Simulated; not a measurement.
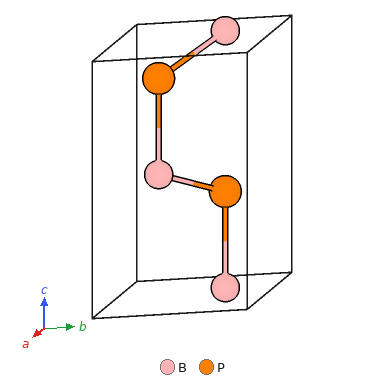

System: BP, space group P6_3mc (No. 186). The picture shows the conventional cell.

Structure:
```yaml
crystal:
  lattice:
    - [3.16845, 0.00000, 0.00000]
    - [-1.58422, 2.74396, 0.00000]
    - [0.00000, 0.00000, 5.25556]
  atoms:
    - { symbol: B, position: [0.66667, 0.33333, 0.50048] }
    - { symbol: B, position: [0.33333, 0.66667, 0.00048] }
    - { symbol: P, position: [0.66667, 0.33333, 0.87452] }
    - { symbol: P, position: [0.33333, 0.66667, 0.37452] }
```

Method: infrared-active and silent optical phonons at the zone centre of an insulator with atoms at rest in the given cell, intensity summed over the level, zero macroscopic field, imaginary frequencies are negative; PAW. Level: PBE, no spin polarisation.

wave cutoff 420 eV; k mesh 12×12×6; occupations fixed; pressure 5 GPa.

What does the calculation give for the infrared spectrum of the zone-centre phonons?

The strongest infrared line is at 819.8 cm⁻¹, followed by 810.5 (50 % of it).

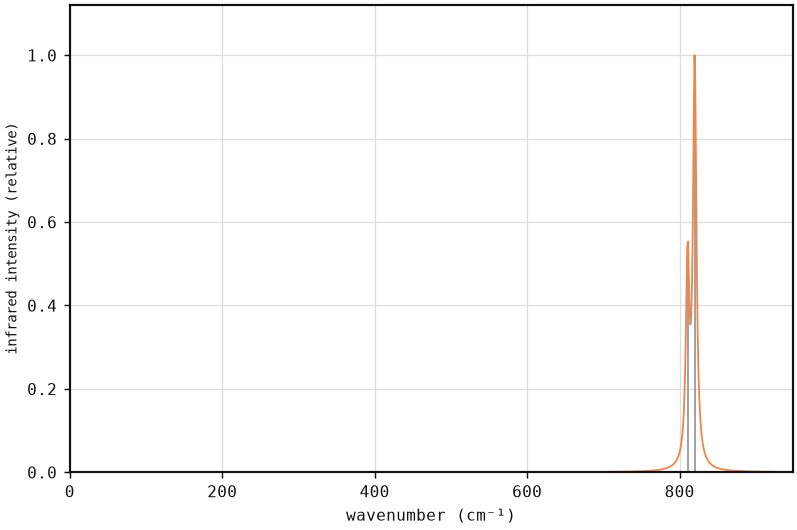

Lines are broadened by Lorentzians of 5.4 cm⁻¹ full width; the spectrum is scaled to its strongest line. These are zero-field (TO) frequencies; inactive modes don't show.

Caveats: a crossing between the sampled k points may be missed; response not fully shown to be converged on the k mesh; gap may have closed between mesh points.

The PBE phonon run behind this needed 55 s of wall time on one thread of AMD EPYC 9R45 (Zen 5), with a peak memory of 0.89 GiB. The command was `dft run input.yaml --threads 1 --pin off --max-ram 3072MiB --backend cpu --events-out ev --progress --plain --runs-dir out`. The host was shared with other jobs. The program was a development build.
